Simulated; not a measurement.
**Geometry relaxation of Nb₃B₂ (part 2 of 2)**

The same run, continued: Nb₃B₂ (10 atoms in the cell); DFT PBE, scalar-relativistic, plane waves, PAW, no spin polarisation; cutoff 420 eV, 6×6×12 k-mesh, Gaussian smearing of 0.1 eV. The structure derives from a Materials Project entry. It belongs to a series of runs on one base structure; here: structure listed in a database for this formula (P4/mbm, No. 127).

Geometry of the input (Å; fractional positions):
```
6.2328  0.0000  0.0000
0.0000  6.2328  0.0000
0.0000  0.0000  3.3115
Nb 0.0000  0.0000  0.0000
Nb 0.5000  0.5000  0.0000
Nb 0.8217  0.3217  0.5000
Nb 0.6783  0.8217  0.5000
Nb 0.3217  0.1783  0.5000
Nb 0.1783  0.6783  0.5000
B  0.6051  0.1051  0.0000
B  0.8949  0.6051  0.0000
B  0.1051  0.3949  0.0000
B  0.3949  0.8949  0.0000
```

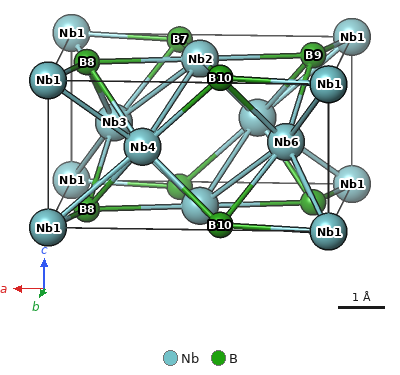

Figure 1. The geometry at step 4 of the log (ball-and-stick view of the cell of the calculation, seen at an oblique angle; atoms are numbered from 1 in the order of the input).

Output, continued
```
--- Per-component energies (eV) ---
  E_band       = -312.666449
  E_kinetic    = 2564.271505
  E_local      = -4234.729324  (includes V_loc(G=0)·N_el)
  E_nonlocal   = 756.918918
  E_hartree    = 1346.017864
  E_xc         = -1187.136983
  E_vxc        = -1437.656885  (∫ρ·V_xc dr)
  E_paw        = -18752.714503  (= ΣΔE_a)
  E_vpaw       = -653.506366  (= ΣTr[D̂ρ^β])
  E_aug_tail   = 0.000031  (compensation charges beyond the density's cutoff)
  E_ewald      = -8436.569803
  E_smearing   = -0.017114  (= −TS)
  E_closure    = 0.000000  (closes the sum)
  Σ components = -27943.959408   (vs F -27943.959408, Δ=0.00e0)
--- Forces (eV/Å), atoms counted from 1 ---
  atom   1  Nb     0.00000000     0.00000000     0.00000000
  atom   2  Nb    -0.00000000    -0.00000000     0.00000000
  atom   3  Nb     0.00001898     0.00001898     0.00000000
  atom   4  Nb    -0.00001898     0.00001898     0.00000000
  atom   5  Nb     0.00001898    -0.00001898     0.00000000
  atom   6  Nb    -0.00001898    -0.00001898     0.00000000
  atom   7  B      0.00009736     0.00009736     0.00000000
  atom   8  B     -0.00009736     0.00009736     0.00000000
  atom   9  B      0.00009736    -0.00009736     0.00000000
  atom  10  B     -0.00009736    -0.00009736     0.00000000
  max |Σ_I F_I| component: 3.82e-17 eV/Å
--- Stress (GPa, compression-positive) ---
       -0.004897       0.000000       0.000000
        0.000000      -0.004897       0.000000
        0.000000       0.000000      -0.005555
  P = ⅓ Tr σ = -0.0051 GPa (-0.051 kbar)
--- Band table (eV; the first three rows and the last of 70) ---
  k-point 0: bands = ["-37.0549", "-36.9335", "-36.9335", "-36.9263", "-36.6617", "-36.5810", "-13.6204", "-13.6204", "-13.3747", "-13.2599", "-13.1570", "-13.0575", "-13.0552", "-13.0552", "-12.9654", "-12.9654", "-12.9551", "-12.8698", "-12.7261", "-12.7261", "-12.6497", "-12.3941", "-12.3013", "-12.3013", "7.3063", "8.9752", "11.4396", "11.4396", "12.7847", "13.0555", "14.1939", "14.3407", "14.3407", "14.3758", "14.5243", "14.8637", "15.3875", "15.3875", "15.5167", "16.1195", "16.5656", "16.5656", "16.7535", "17.1342", "17.9263", "18.1655", "18.2224", "18.2224", "19.5947", "19.8660", "19.8660", "19.8763", "20.2360", "20.2360", "20.2943"]
  k-point 1: bands = ["-37.0493", "-36.9321", "-36.9321", "-36.9249", "-36.6603", "-36.5842", "-13.6000", "-13.6000", "-13.3714", "-13.2722", "-13.2208", "-13.1231", "-13.1231", "-13.0537", "-12.9747", "-12.9549", "-12.9549", "-12.8677", "-12.6814", "-12.6814", "-12.5981", "-12.4224", "-12.3222", "-12.3222", "7.4089", "8.9554", "11.5132", "11.5132", "12.8205", "13.1358", "14.2543", "14.3487", "14.3487", "14.3643", "14.5908", "14.8670", "15.3400", "15.3400", "15.6101", "15.9248", "16.0126", "16.3566", "16.3566", "17.4993", "17.9113", "18.5162", "18.5162", "18.6038", "19.1963", "19.1963", "19.9571", "20.0943", "20.2868", "20.6885", "20.6885"]
  k-point 2: bands = ["-37.0334", "-36.9282", "-36.9282", "-36.9211", "-36.6563", "-36.5934", "-13.5411", "-13.5411", "-13.3623", "-13.3579", "-13.3008", "-13.2534", "-13.2534", "-13.0492", "-13.0279", "-12.9401", "-12.9401", "-12.8619", "-12.5994", "-12.5994", "-12.4979", "-12.4942", "-12.3832", "-12.3832", "7.7030", "8.8846", "11.7084", "11.7084", "12.9749", "13.2772", "14.3086", "14.3086", "14.3089", "14.4225", "14.5800", "14.7551", "15.2727", "15.2727", "15.3256", "15.8738", "16.0334", "16.0334", "16.0343", "16.8251", "18.4646", "18.4646", "18.7217", "19.0001", "19.0001", "19.4812", "20.1631", "20.3187", "20.3397", "20.3397", "20.3906"]
  k-point 69: bands = ["-36.9311", "-36.9311", "-36.9125", "-36.9125", "-36.6408", "-36.6408", "-13.6504", "-13.6504", "-13.5245", "-13.5245", "-13.2431", "-13.2431", "-13.1745", "-13.1745", "-12.9913", "-12.9913", "-12.9080", "-12.9080", "-12.8382", "-12.8382", "-12.4400", "-12.4400", "-12.4110", "-12.4110", "9.1610", "9.1610", "11.2685", "11.2685", "12.8147", "12.8147", "13.9860", "13.9860", "14.7105", "14.7105", "15.2507", "15.2507", "15.7233", "15.7233", "15.7831", "15.7831", "15.7939", "15.7939", "16.0332", "16.0332", "16.6361", "16.6361", "20.0336", "20.0336", "20.7092", "20.7092", "20.9467", "20.9467", "21.0370", "21.0370", "21.3896"]
--- Relaxed structure (5 steps of the walk, 4 accepted, 1 SCFs on fresh bases) ---
  F+E_penalty+E_count = -27943.95940828 eV   max|allowed force component| = 9.736e-5 eV/Å   (the final SCF, on the basis selected at the relaxed cell)
  cell:  # Å, volume = 127.4949 Å³
    - [6.215943572923217, -1.15179756043595e-34, 0.0]
    - [-1.15179756043595e-34, 6.215943572923217, 0.0]
    - [0.0, 0.0, 3.2997309310353375]
  atoms:
    - { symbol: Nb, position: [6.849336848009603e-21, 6.95805648051768e-21, 0.0] }
    - { symbol: Nb, position: [0.5, 0.5, 0.0] }
    - { symbol: Nb, position: [0.8216991148751759, 0.3216991148751757, 0.49999999999999994] }
    - { symbol: Nb, position: [0.6783008851248243, 0.8216991148751759, 0.49999999999999994] }
    - { symbol: Nb, position: [0.3216991148751757, 0.17830088512482425, 0.49999999999999994] }
    - { symbol: Nb, position: [0.17830088512482425, 0.6783008851248243, 0.49999999999999994] }
    - { symbol: B, position: [0.6053866692998651, 0.10538666929986511, 0.0] }
    - { symbol: B, position: [0.894613330700135, 0.6053866692998651, 0.0] }
    - { symbol: B, position: [0.10538666929986511, 0.39461333070013493, 0.0] }
    - { symbol: B, position: [0.39461333070013493, 0.894613330700135, 0.0] }
```

Trajectory as extended XYZ (Å, eV, eV/Å), 6 frames, from step=1 to step=6
```
10
Lattice="6.2328 0.0000 0.0000 0.0000 6.2328 0.0000 0.0000 0.0000 3.3115" Properties=species:S:1:pos:R:3:forces:R:3 step=1 energy=-27943.95177 pressure_GPa=-2.08
Nb    0.0000    0.0000    0.0000    0.0000   0.0000   0.0000
Nb    3.1164    3.1164    0.0000    0.0000   0.0000   0.0000
Nb    5.1217    2.0053    1.6557    0.0004   0.0004   0.0000
Nb    4.2275    5.1217    1.6557   -0.0004   0.0004   0.0000
Nb    2.0053    1.1111    1.6557    0.0004  -0.0004   0.0000
Nb    1.1111    4.2275    1.6557   -0.0004  -0.0004   0.0000
B     3.7717    0.6553    0.0000    0.0158   0.0158   0.0000
B     5.5775    3.7717    0.0000   -0.0158   0.0158   0.0000
B     0.6553    2.4611    0.0000    0.0158  -0.0158   0.0000
B     2.4611    5.5775    0.0000   -0.0158  -0.0158   0.0000
10
Lattice="6.1913 0.0000 0.0000 0.0000 6.1913 0.0000 0.0000 0.0000 3.2812" Properties=species:S:1:pos:R:3:forces:R:3 step=2 energy=-27943.94323 pressure_GPa=3.28 accepted=F
Nb    0.0000    0.0000    0.0000    0.0000   0.0000   0.0000
Nb    3.0956    3.0956    0.0000    0.0000   0.0000   0.0000
Nb    5.0852    1.9895    1.6406    0.0258   0.0258   0.0000
Nb    4.2018    5.0852    1.6406   -0.0258   0.0258   0.0000
Nb    1.9895    1.1061    1.6406    0.0258  -0.0258   0.0000
Nb    1.1061    4.2018    1.6406   -0.0258  -0.0258   0.0000
B     3.7501    0.6544    0.0000   -0.0279  -0.0279   0.0000
B     5.5369    3.7501    0.0000    0.0279  -0.0279   0.0000
B     0.6544    2.4412    0.0000   -0.0279   0.0279   0.0000
B     2.4412    5.5369    0.0000    0.0279   0.0279   0.0000
10
Lattice="6.2157 0.0000 0.0000 0.0000 6.2157 0.0000 0.0000 0.0000 3.3005" Properties=species:S:1:pos:R:3:forces:R:3 step=3 energy=-27943.96011 pressure_GPa=-0.04
Nb    0.0000    0.0000    0.0000    0.0000   0.0000   0.0000
Nb    3.1079    3.1079    0.0000    0.0000   0.0000   0.0000
Nb    5.1073    1.9995    1.6503    0.0018   0.0018   0.0000
Nb    4.2162    5.1073    1.6503   -0.0018   0.0018   0.0000
Nb    1.9995    1.1084    1.6503    0.0018  -0.0018   0.0000
Nb    1.1084    4.2162    1.6503   -0.0018  -0.0018   0.0000
B     3.7629    0.6550    0.0000   -0.0001  -0.0001   0.0000
B     5.5607    3.7629    0.0000    0.0001  -0.0001   0.0000
B     0.6550    2.4528    0.0000   -0.0001   0.0001   0.0000
B     2.4528    5.5607    0.0000    0.0001   0.0001   0.0000
10
Lattice="6.2165 0.0000 0.0000 0.0000 6.2165 0.0000 0.0000 0.0000 3.2991" Properties=species:S:1:pos:R:3:forces:R:3 step=4 energy=-27943.96012 pressure_GPa=-0.00
Nb    0.0000    0.0000    0.0000    0.0000   0.0000   0.0000
Nb    3.1083    3.1083    0.0000    0.0000   0.0000   0.0000
Nb    5.1080    1.9997    1.6496    0.0012   0.0012   0.0000
Nb    4.2168    5.1080    1.6496   -0.0012   0.0012   0.0000
Nb    1.9997    1.1085    1.6496    0.0012  -0.0012   0.0000
Nb    1.1085    4.2168    1.6496   -0.0012  -0.0012   0.0000
B     3.7633    0.6551    0.0000    0.0002   0.0002   0.0000
B     5.5614    3.7633    0.0000   -0.0002   0.0002   0.0000
B     0.6551    2.4532    0.0000    0.0002  -0.0002   0.0000
B     2.4532    5.5614    0.0000   -0.0002  -0.0002   0.0000
10
Lattice="6.2159 0.0000 0.0000 0.0000 6.2159 0.0000 0.0000 0.0000 3.2997" Properties=species:S:1:pos:R:3:forces:R:3 step=5 energy=-27943.96013 pressure_GPa=0.00
Nb    0.0000    0.0000    0.0000    0.0000   0.0000   0.0000
Nb    3.1080    3.1080    0.0000    0.0000   0.0000   0.0000
Nb    5.1076    1.9997    1.6499    0.0000   0.0000   0.0000
Nb    4.2163    5.1076    1.6499    0.0000   0.0000   0.0000
Nb    1.9997    1.1083    1.6499    0.0000   0.0000   0.0000
Nb    1.1083    4.2163    1.6499    0.0000   0.0000   0.0000
B     3.7630    0.6551    0.0000    0.0000   0.0000   0.0000
B     5.5609    3.7630    0.0000    0.0000   0.0000   0.0000
B     0.6551    2.4529    0.0000    0.0000   0.0000   0.0000
B     2.4529    5.5609    0.0000    0.0000   0.0000   0.0000
10
Lattice="6.2159 0.0000 0.0000 0.0000 6.2159 0.0000 0.0000 0.0000 3.2997" Properties=species:S:1:pos:R:3:forces:R:3 step=6 energy=-27943.95941 pressure_GPa=-0.01
Nb    0.0000    0.0000    0.0000    0.0000   0.0000   0.0000
Nb    3.1080    3.1080    0.0000    0.0000   0.0000   0.0000
Nb    5.1076    1.9997    1.6499    0.0000   0.0000   0.0000
Nb    4.2163    5.1076    1.6499    0.0000   0.0000   0.0000
Nb    1.9997    1.1083    1.6499    0.0000   0.0000   0.0000
Nb    1.1083    4.2163    1.6499    0.0000   0.0000   0.0000
B     3.7630    0.6551    0.0000    0.0001   0.0001   0.0000
B     5.5609    3.7630    0.0000   -0.0001   0.0001   0.0000
B     0.6551    2.4529    0.0000    0.0001  -0.0001   0.0000
B     2.4529    5.5609    0.0000   -0.0001  -0.0001   0.0000
```

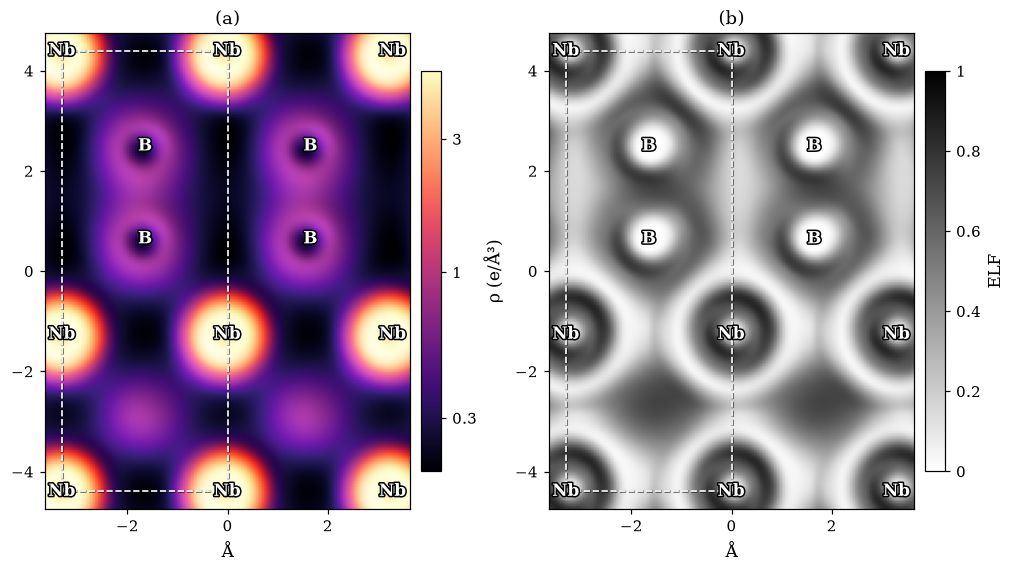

Figure 2. (a) valence charge density (pseudo); (b) ELF on the (11̄0) plane of the conventional cell. The section cuts through Nb and B sites. Nb–B (2.52 Å): the density is about 0.33 e/Å³ at the midpoint; the ELF is about 0.20 at the midpoint. Away from the nuclei the density in this plane falls to 0.19 e/Å³ at its lowest. The strong features right at Nb lie inside the PAW spheres (semicore, d or f shells) and say nothing about bonding. Core electrons are frozen (PAW), so the fields are smoothed inside the atomic spheres.

Summary

```csv
quantity,value
outcome,converged
space group (tolerance 0.01 Å),P4/mbm (127)
electrons treated,90
free energy,−27943.9594 eV
Fermi energy,17.557 eV
gap on the k-point mesh,none (metallic)
pressure,−0.01 GPa
final volume,127.49 Å³
largest force (length of the vector) at the end,under 0.001 eV/Å
final cell,"a = 6.216 Å, b = 6.216 Å, c = 3.300 Å, α = 90.00°, β = 90.00°, γ = 90.00°"
wall time,4 min
peak memory,0.62 GiB
```

Hardware used: one thread of Arm Neoverse V1. The host was shared, and the program was a development build.
